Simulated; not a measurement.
## ZrO2: one change and its effect

System: ZrO2 (P4₂/mnm, 6 atoms in the cell).
Method of run 1: DFT r2SCAN, scalar-relativistic, plane waves, PAW, no spin polarisation.

The structure derives from a Materials Project entry. Text and figures count atoms from 1; the logs count them from 0 in places.

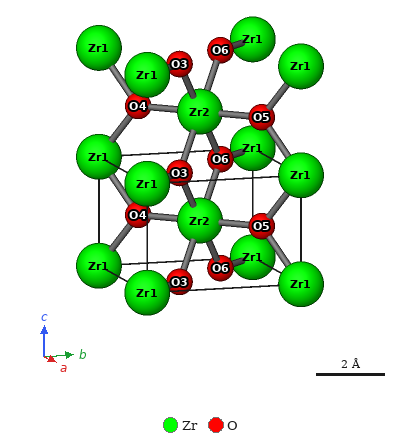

The structure as given in the input (ball-and-stick view of the cell of the calculation, repeated 1 × 1 × 2, seen slightly off an axis; atoms are numbered from 1 in the order of the input). An atom can appear more than once, as a periodic image. Near neighbours in the periodic cell (some may lie outside the picture): Zr has 6 O at 2.05 to 2.09 Å; O has 3 Zr at 2.05 to 2.09 Å.

**Input, run 1**
```yaml
crystal:
  lattice:
    - [4.7459597251, 0.0, 0.0]
    - [0.0, 4.7459597251, 0.0]
    - [0.0, 0.0, 3.2570304809]
  atoms:
    - { symbol: Zr, position: [0.0, 0.0, 0.0] }
    - { symbol: Zr, position: [0.5, 0.5, 0.5] }
    - { symbol: O, position: [0.6942437747, 0.3057562253, 0.0] }
    - { symbol: O, position: [0.1942437747, 0.1942437747, 0.5] }
    - { symbol: O, position: [0.8057562253, 0.8057562253, 0.5] }
    - { symbol: O, position: [0.3057562253, 0.6942437747, 0.0] }
basis:
  ecutwfc: 500
kpoints:
  mp_grid: { grid: [6, 6, 8] }
hamiltonian:
  xc: r2scan
scf:
  occupations: { method: gaussian, width: 0.05 }
output:
  forces: true
  stress: true
  eigenvalues: true
```

Launched with:
```bash
dft run input.yaml --threads 2 --pin off --max-ram 5120MiB --backend cpu --events-out ev --progress --plain --runs-dir out
```

Hardware: 2 threads of Arm Neoverse V2, 24 GiB of memory available, shared host.

**Output, shortened to warnings, some set-up lines, iterations and results (run 1)**
```
Basis set: ecut = 500 eV, 1867 PW (Γ), exchange–correlation on 144×144×96 points (64 copies of the dense FFT grid, shifted against one another)
Symmetry: 16 space group operations
k-points: 50 of 288
Initial density: superposition of atomic densities (neutral atoms: chi_scale 0, normalization atom), corrected by the library's trained network
[...]
SCF iter   1: F=—  HF=-10675.866221 eV  |F-HF|=—  |Δ(HF+E_count)|=         —  Δρ=1.45e-2  dr2=1.91e-1  dr2_τ=4.04e-1  ethr=1.77e-3  ⟨swp⟩=5.8  Hψ=6047  notcnv=0
SCF iter   2: F=—  HF=-10675.943463 eV  |F-HF|=—  |Δ(HF+E_count)|=   7.72e-2  Δρ=6.46e-3  dr2=1.53e-2  dr2_τ=7.17e-3  ethr=3.98e-4  ⟨swp⟩=2.0  Hψ=2890  notcnv=0  defer=78
SCF iter   3: F=—  HF=-10675.941591 eV  |F-HF|=—  |Δ(HF+E_count)|=   1.87e-3  Δρ=2.67e-3  dr2=3.25e-3  dr2_τ=4.07e-4  ethr=3.18e-5  ⟨swp⟩=2.4  Hψ=2750  notcnv=0  defer=28
SCF iter   4: F=—  HF=-10675.941242 eV  |F-HF|=—  |Δ(HF+E_count)|=   3.49e-4  Δρ=4.27e-4  dr2=8.15e-5  dr2_τ=1.47e-5  ethr=6.77e-6  ⟨swp⟩=2.1  Hψ=2337  notcnv=0  defer=28
SCF iter   5: F=—  HF=-10675.941275 eV  |F-HF|=—  |Δ(HF+E_count)|=   3.29e-5  Δρ=1.07e-4  dr2=8.06e-6  dr2_τ=5.69e-7  ethr=1.70e-7  ⟨swp⟩=2.0  Hψ=2385  notcnv=0  defer=28
SCF iter   6: F=—  HF=-10675.941275 eV  |F-HF|=—  |Δ(HF+E_count)|=   2.68e-7  Δρ=3.60e-5  dr2=9.99e-7  dr2_τ=5.07e-8  ethr=1.68e-8  ⟨swp⟩=2.0  Hψ=2255  notcnv=0  defer=28
SCF iter   7: F=-10675.941275 eV  HF=-10675.941275 eV  |F-HF|=6.52e-9  |Δ(HF+E_count)|=   1.37e-7  Δρ=4.99e-6  dr2=1.69e-8  dr2_τ=1.01e-9  ethr=2.08e-10  ⟨swp⟩=5.6  Hψ=6450  …
SCF 1 converged in 7 iterations: F = -10675.941275 eV  dr2 = 1.69e-8
SCF converged after 7 iterations
Free energy (F): -10675.941275 eV
Harris-Foulkes:  -10675.941275 eV  (|F-HF|=6.52e-9)
Internal energy: -10675.941275 eV  (E = F + TS)
E sigma→0 (E₀):  -10675.941275 eV
Fermi energy:    11.537609 eV
--- Per-component energies (eV) ---
  E_band       = -256.749941
  E_kinetic    = 1383.876391
  E_local      = -2685.748599  (includes V_loc(G=0)·N_el)
  E_nonlocal   = 338.808995
  E_hartree    = 907.124695
  E_xc         = -611.611926
  E_vxc        = -854.052975  (∫ρ·V_xc dr)
  E_paw        = -6579.777510  (= ΣΔE_a)
  E_vpaw       = -306.250845  (= ΣTr[D̂ρ^β])
  E_aug_tail   = 0.004102  (compensation charges beyond the density's cutoff)
  E_vtau       = 52.359321  (kinetic-family band-sum trace: ∫τ·v_τ [+ j·A + Jᵃ·Aᵃ] dr)
  E_ewald      = -3428.160176
  E_core_change = -0.457247  (= ΣΔE_core)
  E_smearing   = -0.000000  (= −TS)
  E_closure    = -0.000000  (closes the sum)
  Σ components = -10675.941275   (vs F -10675.941275, Δ=0.00e0)
--- Forces (eV/Å), atoms counted from 1 ---
  atom   1  Zr     0.00000000     0.00000000     0.00000000
  atom   2  Zr     0.00000000    -0.00000000    -0.00000000
  atom   3  O     -0.02098717     0.02098717    -0.00000000
  atom   4  O     -0.02098717    -0.02098717     0.00000000
  atom   5  O      0.02098717     0.02098717    -0.00000000
  atom   6  O      0.02098717    -0.02098717     0.00000000
  max |Σ_I F_I| component: 6.94e-18 eV/Å
--- Stress (GPa, compression-positive) ---
       12.591186       0.000000       0.000000
        0.000000      12.591186       0.000000
        0.000000       0.000000       8.617366
  P = ⅓ Tr σ = 11.2666 GPa (112.666 kbar)
```

Run 2 used a changed input.

**The two runs side by side**

| quantity | run 1 | run 2 |
| --- | --- | --- |
| outcome | converged | converged |
| free energy per atom (eV) | −1779.3235 | −1779.2317 |
| gap on the mesh (eV) | 4.28 | 4.51 |
| pressure (GPa) | 11.27 | 29.58 |
| volume per atom (Å³) | 12.23 | 11.62 |
| largest force (eV/Å) | 0.030 | 0.640 |
| SCF iterations | 7 | 7 |
| irreducible k-points | 50 | 50 |
| plane waves at Γ | 1867 | 1811 |
| wall time (shared host) | 6.2 s | 6.1 s |

Which change of the input explains these differences?

The change (lines with − go, lines with + come):
```diff
-    - [0.0, 0.0, 3.2570304809]
+    - [0.0, 0.0, 3.0941789569]
```

With the same functional and potentials, run 2 lies 91.9 meV per atom higher. The gap on the mesh goes from 4.28 to 4.51 eV. The pressure goes from 11.27 to 29.58 GPa. The largest force goes from 0.030 to 0.640 eV/Å. The volume per atom goes from 12.23 to 11.62 Å³. The number of SCF iterations is the same. The plane waves at Γ go from 1867 to 1811.

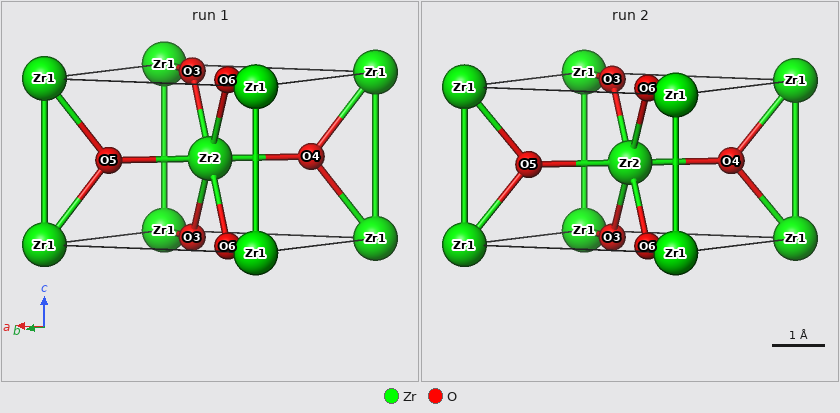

The two input geometries at one scale (ball-and-stick view of the cell of the calculation, seen at an oblique angle). The atoms keep their places relative to the cell (all moves are under 0.005 Å). The volume changes by −5.0 %, with a = b stay at 4.746 Å, c 3.257 → 3.094 Å (−5.0 %). Among the contacts that change: Zr1–Zr1 3.257 → 3.094 Å, Zr1–O4 2.086 → 2.023 Å.

**Output, shortened to warnings, some set-up lines, iterations and results (run 2)**
```
Basis set: ecut = 500 eV, 1811 PW (Γ), exchange–correlation on 144×144×96 points (64 copies of the dense FFT grid, shifted against one another)
Symmetry: 16 space group operations
k-points: 50 of 288
Initial density: superposition of atomic densities (neutral atoms: chi_scale 0, normalization atom), corrected by the library's trained network
[...]
SCF iter   1: F=—  HF=-10675.282744 eV  |F-HF|=—  |Δ(HF+E_count)|=         —  Δρ=1.34e-2  dr2=1.47e-1  dr2_τ=4.67e-1  ethr=1.77e-3  ⟨swp⟩=5.8  Hψ=6162  notcnv=0
SCF iter   2: F=—  HF=-10675.391600 eV  |F-HF|=—  |Δ(HF+E_count)|=   1.09e-1  Δρ=6.12e-3  dr2=1.35e-2  dr2_τ=5.28e-3  ethr=3.07e-4  ⟨swp⟩=2.1  Hψ=2926  notcnv=0  defer=77
SCF iter   3: F=—  HF=-10675.390105 eV  |F-HF|=—  |Δ(HF+E_count)|=   1.50e-3  Δρ=2.46e-3  dr2=2.40e-3  dr2_τ=3.35e-4  ethr=2.82e-5  ⟨swp⟩=2.1  Hψ=2810  notcnv=0  defer=27
SCF iter   4: F=—  HF=-10675.389945 eV  |F-HF|=—  |Δ(HF+E_count)|=   1.60e-4  Δρ=3.74e-4  dr2=6.07e-5  dr2_τ=1.05e-5  ethr=4.99e-6  ⟨swp⟩=2.4  Hψ=2572  notcnv=0  defer=27
SCF iter   5: F=—  HF=-10675.389969 eV  |F-HF|=—  |Δ(HF+E_count)|=   2.41e-5  Δρ=8.89e-5  dr2=5.07e-6  dr2_τ=3.67e-7  ethr=1.26e-7  ⟨swp⟩=2.2  Hψ=2455  notcnv=0  defer=27
SCF iter   6: F=—  HF=-10675.389969 eV  |F-HF|=—  |Δ(HF+E_count)|=   2.99e-7  Δρ=3.15e-5  dr2=6.82e-7  dr2_τ=3.48e-8  ethr=1.06e-8  ⟨swp⟩=2.0  Hψ=2271  notcnv=0  defer=27
SCF iter   7: F=-10675.389969 eV  HF=-10675.389969 eV  |F-HF|=9.09e-11  |Δ(HF+E_count)|=   7.79e-8  Δρ=3.35e-6  dr2=5.63e-9  dr2_τ=8.30e-10  ethr=2.08e-10  ⟨swp⟩=8.0  Hψ=6432 …
SCF 1 converged in 7 iterations: F = -10675.389969 eV  dr2 = 5.63e-9
SCF converged after 7 iterations
Free energy (F): -10675.389969 eV
Harris-Foulkes:  -10675.389969 eV  (|F-HF|=9.09e-11)
Internal energy: -10675.389969 eV  (E = F + TS)
E sigma→0 (E₀):  -10675.389969 eV
Fermi energy:    12.291434 eV
--- Per-component energies (eV) ---
  E_band       = -222.345971
  E_kinetic    = 1396.341784
  E_local      = -2646.501662  (includes V_loc(G=0)·N_el)
  E_nonlocal   = 339.474976
  E_hartree    = 900.970028
  E_xc         = -614.613450
  E_vxc        = -858.310735  (∫ρ·V_xc dr)
  E_paw        = -6581.078974  (= ΣΔE_a)
  E_vpaw       = -307.729231  (= ΣTr[D̂ρ^β])
  E_aug_tail   = 0.004011  (compensation charges beyond the density's cutoff)
  E_vtau       = 52.432113  (kinetic-family band-sum trace: ∫τ·v_τ [+ j·A + Jᵃ·Aᵃ] dr)
  E_ewald      = -3469.529436
  E_core_change = -0.457247  (= ΣΔE_core)
  E_smearing   = -0.000000  (= −TS)
  E_closure    = 0.000000  (closes the sum)
  Σ components = -10675.389969   (vs F -10675.389969, Δ=0.00e0)
--- Forces (eV/Å), atoms counted from 1 ---
  atom   1  Zr     0.00000000    -0.00000000     0.00000000
  atom   2  Zr     0.00000000    -0.00000000    -0.00000000
  atom   3  O      0.45247187    -0.45247187     0.00000000
  atom   4  O      0.45247187     0.45247187     0.00000000
  atom   5  O     -0.45247187    -0.45247187    -0.00000000
  atom   6  O     -0.45247187     0.45247187     0.00000000
  max |Σ_I F_I| component: 1.11e-16 eV/Å
--- Stress (GPa, compression-positive) ---
       23.661024       0.000000       0.000000
        0.000000      23.661024       0.000000
        0.000000       0.000000      41.415747
  P = ⅓ Tr σ = 29.5793 GPa (295.793 kbar)
```

For run 1: The cell is under a pressure of 11.3 GPa at this level, so it is not at its equilibrium volume.
